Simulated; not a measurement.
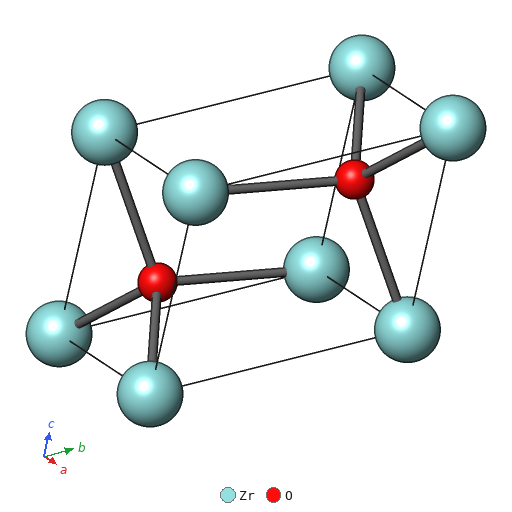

System: substitution (removed Zr, added Ru) in ZrO₂. The picture shows the cell.

The given structure:
```xyz
3
Lattice="0.0000 2.5579 2.5579 2.5579 0.0000 2.5579 2.5579 2.5579 0.0000" Properties=species:S:1:pos:R:3 pbc="T T T"
Zr    0.0000    0.0000    0.0000
O     1.2790    1.2790    1.2790
O     3.8369    3.8369    3.8369
```

Method: charge states of a point defect in a periodic supercell, each relaxed, energies over the elements' standard states with the Fermi level at the host's valence band top, point-charge and potential alignment terms added, no band filling term, levels over that top; plane waves with PAW datasets; energies extrapolated to zero smearing. Level: PBE, allowed.

host atoms in supercell 24; wave cutoff 420 eV; k mesh 2×2×2; occupations Gaussian; smearing width 0.01 eV; k shift (0, 0, 0) (mesh steps); start displacement 0.05 Å; defect kind substitution; removed element Zr; added element Ru; defect place (0, 0, 0) (fraction of the host cell vector); host gap 3.317 eV; static dielectric xx yy zz (48.32, 48.32, 48.32).

What does the calculation give for the formation energy of each charge state against the Fermi level?

The stable charge changes at 0.96 eV (+1/0) and 2.22 eV (0/−1) above the valence band top. Of the charges run, the lowest is +1 at the valence band top, 0 at mid-gap and −1 at the conduction band bottom, 3.32 eV higher. With the Fermi level at mid-gap the formation energy is 8.0 eV against the elements' standard states.

```tsv
charge	formation energy with the Fermi level at the valence band top (eV)
+1	7.01
0	7.97
-1	10.19
```

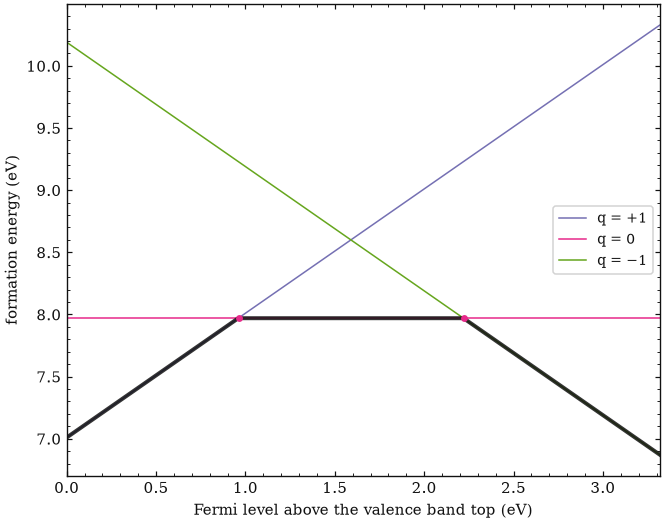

The thick line follows the lowest charge state; the axis spans the host's computed gap.

Limits of the calculation: a crossing between the sampled k points may be missed; charged cell in a neutralising background; coarse k mesh; potential alignment in doubt; random start near the defect, other minima possible; small supercell; starting moments lost.

Wall time of the runs with 24 atoms in the input: PBE single point, 0.93 s on 4 threads of Intel Xeon 6975P-C (Granite Rapids); PBE relaxation (3 runs), 2.1 to 3.7 min each on 4 threads of Intel Xeon Platinum 8488C (Sapphire Rapids). Launch command: `dft run input.yaml --threads 4 --pin off --max-ram 10240MiB --backend cpu --events-out ev --progress --plain --runs-dir out`. Each time covers all that its run computed. The machines were shared, so the times are rough. The program was a development build.
